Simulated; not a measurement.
# Calculations on CaSn₁₅S₃₂

**1. Relaxation**

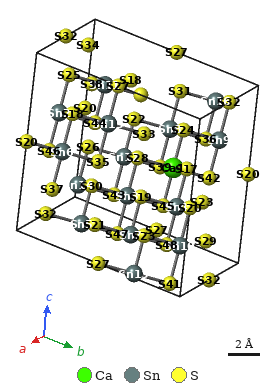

Starting structure of a defect cell of composition CaSn₁₅S₃₂. Style: ball-and-stick. Shown: the cell of the calculation (origin shifted), slightly off an axis.

Case: Ca on a Sn site (a), charge +0, atoms relaxed at the host's cell.

The calculation used DFT PBE, scalar-relativistic, plane waves, PAW.

Set-up: plane-wave cutoff 420 eV; k-point mesh 2 × 2 × 2; occupations gaussian; smearing width 0.01 eV; mesh shifted by (0.5, 0.5, 0.5); no spin polarisation; atoms relaxed in a fixed cell; force threshold 0.025 eV/Å; at most 45 steps.

```
Ca Sn S
1.0
     7.40625    6.41400    6.82768
    -7.40625    6.41400   -6.82768
    -7.40625   -6.41400    6.82768
Ca Sn S
1 15 32
Direct
  0.00000 0.75000 0.75000
  0.25000 0.12500 0.87500
  0.00000 0.50000 0.50000
  0.25000 0.87500 0.62500
  0.00000 0.25000 0.25000
  0.50000 0.25000 0.75000
  0.25000 0.62500 0.37500
  0.75000 0.62500 0.87500
  0.00000 0.00000 0.00000
  0.50000 0.00000 0.50000
  0.25000 0.37500 0.12500
  0.75000 0.37500 0.62500
  0.50000 0.75000 0.25000
  0.75000 0.12500 0.37500
  0.50000 0.50000 0.00000
  0.75000 0.87500 0.12500
  0.27489 0.91667 0.85822
  0.52489 0.29167 0.98323
  0.27489 0.66667 0.60822
  0.52489 0.04167 0.73322
  0.27489 0.41667 0.35822
  0.77489 0.41667 0.85823
  0.52489 0.79167 0.48322
  0.02489 0.79167 0.98322
  0.27489 0.16667 0.10822
  0.77489 0.16667 0.60823
  0.52489 0.54167 0.23322
  0.02489 0.54167 0.73322
  0.77489 0.91667 0.35822
  0.02489 0.29167 0.48322
  0.77489 0.66667 0.10822
  0.02489 0.04167 0.23322
  0.47511 0.70833 0.01678
  0.72511 0.08333 0.14178
  0.47511 0.45833 0.76678
  0.72511 0.83333 0.89178
  0.47511 0.20833 0.51677
  0.97511 0.20833 0.01678
  0.72511 0.58333 0.64178
  0.22511 0.58333 0.14178
  0.47511 0.95833 0.26678
  0.97511 0.95833 0.76678
  0.72511 0.33333 0.39178
  0.22511 0.33333 0.89178
  0.97511 0.70833 0.51677
  0.22511 0.08333 0.64178
  0.97511 0.45833 0.26678
  0.22511 0.83333 0.39178
```

Q: Predict the outcome.

A: The largest moves, 0.21 Å, are those of S24, S28, S42 and S45. S28 goes roughly along [−1 −3 −1]. Largest moves by element: S 0.21 Å, Sn 0.02 Å. Ca stays in place. The lattice vectors keep their values. Among the contacts that change: Ca1–S24 2.599 → 2.795 Å, Ca1–S17 2.599 → 2.786 Å, Sn12–S28 2.599 → 2.549 Å, Sn10–S26 2.599 → 2.578 Å. Among the angles between lasting bonds that change: S24–Sn9–S42 89.1° → 98.2°, S17–Sn2–S42 89.1° → 97.5°, S24–Sn9–S38 180.0° → 174.8°. Over 3 accepted moves (5 points after the start) the energy falls by 0.665 eV per cell of the calculation. Largest force component: 1.1 eV/Å at the start, 0.014 eV/Å at the end. The line search rejected the trial steps at points 2, 4 of the run, counted from 0. Cost: 6.9 min on 4 threads of Intel(R) Xeon(R) Platinum 8259CL CPU @ 2.50GHz (Skylake/Cascade Lake) (shared host), peak memory 4.2 GiB.

Step by step:

| step | E − E(0), meV/atom | largest force component, eV/Å | note |
| --- | --- | --- | --- |
| 0 | 0.00 | 1.1309 |  |
| 1 | -13.17 | 0.2180 |  |
| 2 | -13.00 | 0.1908 | rejected |
| 3 | -13.83 | 0.0494 |  |
| 4 | -13.82 | 0.0278 | rejected |
| 5 | -13.85 | 0.0141 |  |

The end point in the same view:

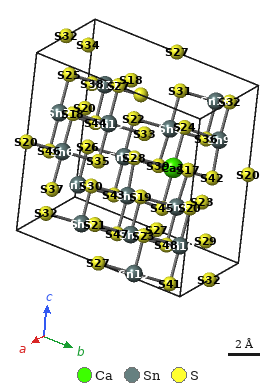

**2. Relaxation**

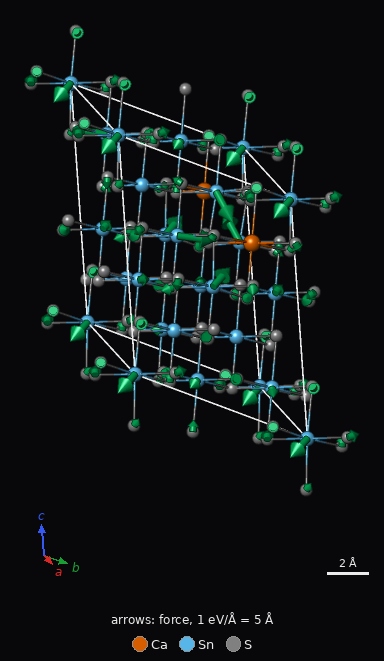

Starting geometry of a defect cell of composition CaSn15S32 (cell charge −2) with the computed forces as green arrows. Style: ball-and-stick. Shown: the cell of the calculation, slightly off an axis.

Case: Ca on a Sn site (a), charge -2, atoms relaxed at the host's cell.

Theory: DFT PBE, scalar-relativistic, plane waves, PAW. Settings: plane-wave cutoff 420 eV; k-point mesh 2 × 2 × 2; occupations gaussian; smearing width 0.01 eV; mesh shifted by (0.5, 0.5, 0.5); no spin polarisation; atoms relaxed in a fixed cell; force threshold 0.025 eV/Å; at most 45 steps.

Is this structure relaxed? If not, where do the atoms go?

It isn't relaxed: the largest force vector, on Sn atoms, is 0.40 eV/Å. The final displacements follow the starting forces only in part (cosine between the two patterns 0.55). The largest moves, 0.049 Å, are those of Sn atoms. By element the largest moves are Sn 0.049 Å, S 0.036 Å. Ca stays in place. The lattice vectors keep their values. Near-neighbour distances that change, for instance: S–Sn 2.550 → 2.532 Å, S–Sn 2.623 → 2.640 Å, S–Sn 2.610 → 2.624 Å, S–Sn 2.582 → 2.570 Å. The energy falls by 54.3 meV per cell of the calculation in 3 accepted moves (4 points after the start). Largest force component: 0.33 eV/Å at the start, 0.0086 eV/Å at the end. The line search rejected the trial step at point 1 of the run, counted from 0.

Limits of the set-up: the cell is charged, on a uniform background, and energies carry no finite-size correction.

**3. Defect**

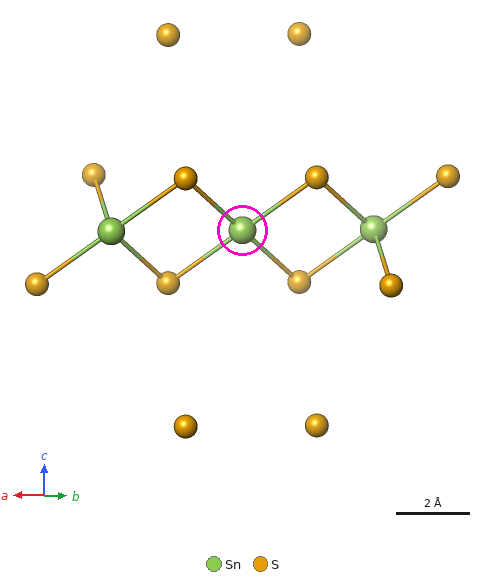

Perfect SnS2. The picture is a ball-and-stick view of the atoms within 6.0 Å of one point, in a slice 3.4 Å thick across the line of sight, seen from a free direction.

These are results of DFT PBE, scalar-relativistic, plane waves, PAW, not measurements. Set-up: plane-wave cutoff 420 eV; k-point mesh 2 × 2 × 2; occupations gaussian; smearing width 0.01 eV; mesh shifted by (0.5, 0.5, 0.5); no spin polarisation. The cell is small and the k-mesh coarse, so the numbers are rough. A uniform background neutralises the charged cell. The axes drawn are those of the host's conventional cell.

A tin atom is replaced by calcium at the ringed place, in charge state −2. The supercell has 48 sites, and the atoms are relaxed at the host's cell.

Predict the relaxed surroundings of the defect.

Answer. In the host the Sn atom has 6 S at 2.60 Å; the Ca atom ends with 6 S at 2.79 Å. Of the host's atoms, a sulfur atom moves furthest from its site, by 0.20 Å.

The relaxed defect, seen from the same direction:

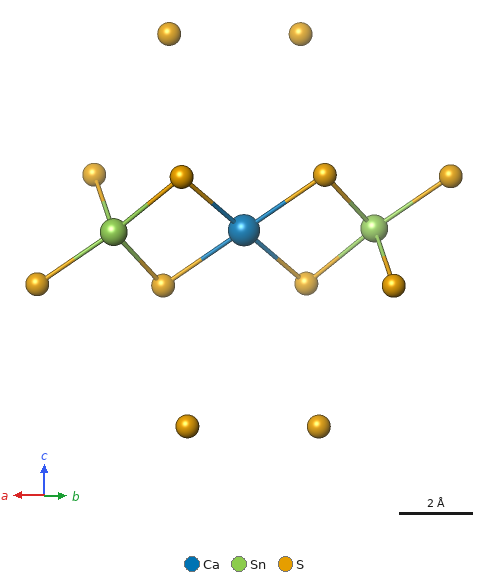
